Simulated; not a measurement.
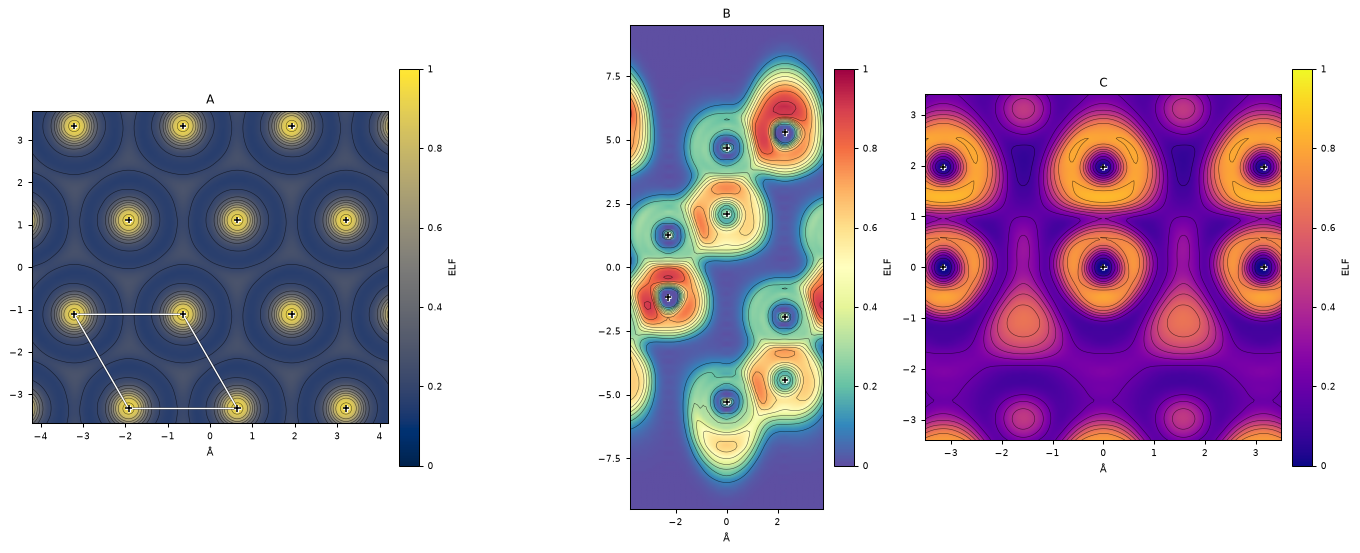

The ELF of 3 systems, each on a plane through atoms (crosses mark nuclei in the plane).

Computed with DFT PBE, scalar-relativistic, plane waves, PAW.

System 1: Ga2AsP (slab), the (110) plane of the calculation cell, a cut from vacuum to vacuum. Relaxed with some atoms or directions held in place (force components of up to 0.7 eV/Å remain).

System 2: TaN, the (010) plane of the conventional cell. Space group P6₃mc; a generated structure, not necessarily the stable one.

```xyz
4
Lattice="3.1522 0.0000 0.0000 -1.5761 2.7299 0.0000 0.0000 0.0000 6.1043" Properties=species:S:1:pos:R:3 pbc="T T T"
Ta    0.0000    1.8199    0.1558
N     0.0000    1.8199    2.1333
Ta    1.5761    0.9100    3.2080
N     1.5761    0.9100    5.1854
```

System 3: Cu, the (001) plane of the conventional cell. Space group P-3m1; a generated structure, not necessarily the stable one; computed without spin polarisation.

```
Cu
1.0
     2.56725    0.00000    0.00000
    -1.28363    2.22330    0.00000
     0.00000    0.00000   16.76718
Cu
8
Direct
  0.66667 0.33333 0.56236
  0.00000 0.00000 0.68745
  0.66667 0.33333 0.81242
  0.33333 0.66667 0.93733
  0.66667 0.33333 0.06267
  0.33333 0.66667 0.18758
  0.00000 0.00000 0.31255
  0.33333 0.66667 0.43764
```

Q: Which map belongs to which system?

A: Panel A is system 3, Cu: the plane holds Cu. Cu–Cu (2.57 Å): the ELF is about 0.20 at the midpoint: no shared electron pair shows on this line. Panel B is system 1, Ga2AsP: the plane holds Ga, As and P. Ga–P (2.37 Å): the ELF peaks at about 0.90 in the valence shell of P, 0.8 Å from its nucleus, and is about 0.75 at the midpoint. Panel C is system 2, TaN: the plane holds Ta and N. Ta–N (1.98 Å): the ELF peaks at about 0.85 in the valence shell of N, 0.6 Å from its nucleus, and is about 0.30 at the midpoint.

Wall time of the runs: PBE relaxation (8 atoms), 2.8 min on 2 threads; PBE cell relaxation (2 runs, 4 to 8 atoms), 46 s to 7.5 min each on one thread. They ran on Intel Xeon Platinum 8488C (Sapphire Rapids) or Intel Xeon at 2.5 GHz (Skylake/Cascade Lake). Launch command of the longest: `dft run input.yaml --threads 1 --pin off --max-ram 2560MiB --backend cpu --events-out ev --progress --plain --runs-dir out`. The times give a sense of scale, and aren't a controlled comparison. The hosts were shared, and the program was a development build.
